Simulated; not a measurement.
```xyz
25
Lattice="8.0601 0.0000 0.0000 -4.0301 6.9803 0.0000 0.0000 0.0000 25.6294" Properties=species:S:1:pos:R:3 pbc="T T T"
Ge    4.0301    2.3267    9.5300
Ge    2.0151    5.8169    9.5300
Ge    0.0000    2.3267    9.5300
Ge   -2.0150    5.8169    9.5300
Ge    2.0150    3.4901   10.3527
Ge    4.0301    0.0000   10.3527
Ge   -2.0150    3.4901   10.3527
Ge    0.0000    0.0000   10.3527
Ge   -1.7931    3.3558   12.8234
Ge    7.9485    0.0830   12.8544
Ge    1.8761    3.5628   12.8536
Ge    0.2143    6.8600   12.8416
Ge    4.1430    4.5908   13.0933
Ge    6.0337    1.1741   14.1087
Ge   -0.0417    4.6688   14.1128
Ge    2.1300    1.1092   12.9813
H     3.9914    2.3484    7.9725
H     2.0364    5.8052    7.9697
H     0.0283    2.3071    7.9730
H    -2.0441    5.8336    7.9723
H     4.4422    3.9840   17.5102
Si    3.6107    3.8169   16.2818
H     4.2280    4.7308   15.2267
H     3.6733    2.4152   15.7772
H     2.2057    4.2657   16.4887
```

Theory: DFT PBE+D3(BJ), scalar-relativistic, plane waves, PAW.

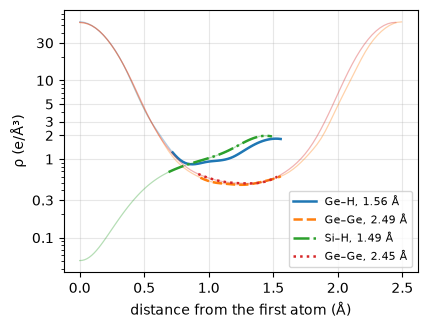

SiGe16H8 (slab). Valence charge density (pseudo) along straight lines between neighbouring atoms. Thin, pale parts lie inside the atomic spheres.

The density is the valence pseudo-density of a PAW calculation; it isn't the true density close to the nuclei.

**Compare the contacts.**

Ge–H (1.56 Å): ρ is about 0.97 e/Å³ halfway.
Ge–Ge (2.49 Å): the density is about 0.47 e/Å³ at the midpoint.
Si–H (1.49 Å): the density is about 0.75 e/Å³ at the midpoint.
Ge–Ge (2.45 Å): ρ is about 0.49 e/Å³ halfway.

The PBE+D3(BJ) single point behind this (25 atoms in its input) took 19 s on 4 threads of Intel Xeon Platinum 8488C (Sapphire Rapids), with a peak memory of 3.7 GiB. Launch command: `dft run input.yaml --threads 4 --pin off --max-ram 10240MiB --backend cpu --events-out ev --progress --plain --runs-dir out`. The host was shared with other jobs. The program was a development build.
